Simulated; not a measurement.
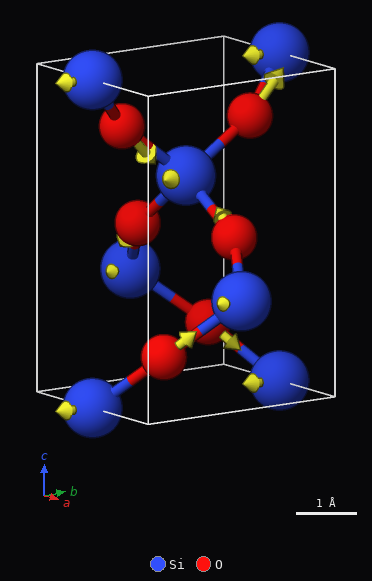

One vibrational mode of crystalline SiO2 at the zone centre. The yellow arrows give the relative displacements of the atoms. Style: ball-and-stick. Shown: the cell of the calculation, slightly off an axis.

The calculation used DFT LDA, scalar-relativistic, plane waves, PAW. Settings: plane-wave cutoff 420 eV; k-point mesh 6 × 6 × 4; occupations gaussian; smearing width 0.05 eV; no spin polarisation.

Frequencies are those without the non-analytic (LO–TO) term.

> Give the symmetry, activity and frequency of this mode.

This is the E₁ mode (doubly degenerate; one member of the set is drawn) at 33.0 THz, optical level 13 of 16, counted from below (1 lower level is imaginary, so the structure is unstable), infrared- and Raman-active by symmetry. Of the bonds it mainly stretches O–Si, some lengthening while others shorten; the kinetic energy is shared as O 76 %, Si 24 %.

Run time: a run of the LDA phonon calculation behind this needed 3.7 min (wall time) on 2 threads of AMD EPYC (Zen 3), with a peak memory of 0.54 GiB. The host was shared, so the time is rough. The program was a development build.
